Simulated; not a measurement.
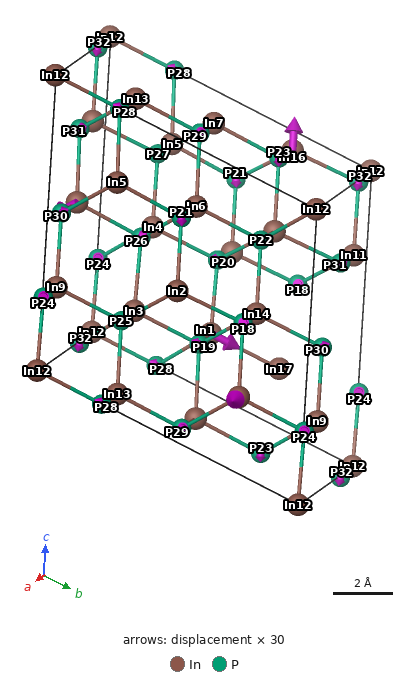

A relaxation of a defect cell of composition In$_{17}$P$_{15}$ (cell charge −2). The starting structure is drawn; purple arrows show the displacements, magnified 30 times.

A ball-and-stick model of the cell of the calculation, seen slightly off an axis.

Case: In on a P site (d), charge -2, atoms relaxed at the host's cell.

Computed with an electronic-structure code, DFT PBE, scalar-relativistic, plane waves, PAW. Settings: plane-wave cutoff 420 eV; k-point mesh 4 × 4 × 4; occupations gaussian; smearing width 0.02 eV; mesh shifted by (0.5, 0.5, 0.5); no spin polarisation; atoms relaxed in a fixed cell; force threshold 0.025 eV/Å; at most 45 steps.

### Atoms of which element are displaced furthest, and by how much?

Indium: up to 0.040 Å, against 0.010 Å for phosphorus.

### Describe the change and its energy.

The largest moves, 0.040 Å, are those of In atoms. Largest moves by element: In 0.040 Å, P 0.010 Å. The cell stays as it was. Some distances before and after: In–In 2.703 → 2.663 Å, In–P 2.581 → 2.595 Å, In–P 2.560 → 2.551 Å. Over 1 accepted move (2 points after the start) the energy falls by 39.3 meV per cell of the calculation. Largest force component: 0.24 eV/Å at the start, 0.017 eV/Å at the end. The line search rejected the trial step at point 1 of the run, counted from 0. The run took 89 s on 4 threads of Intel(R) Xeon(R) Platinum 8259CL CPU @ 2.50GHz (Skylake/Cascade Lake), on a shared host, peak memory 3.1 GiB.

Limits of the set-up: the cell is charged, on a uniform background, and energies carry no finite-size correction.
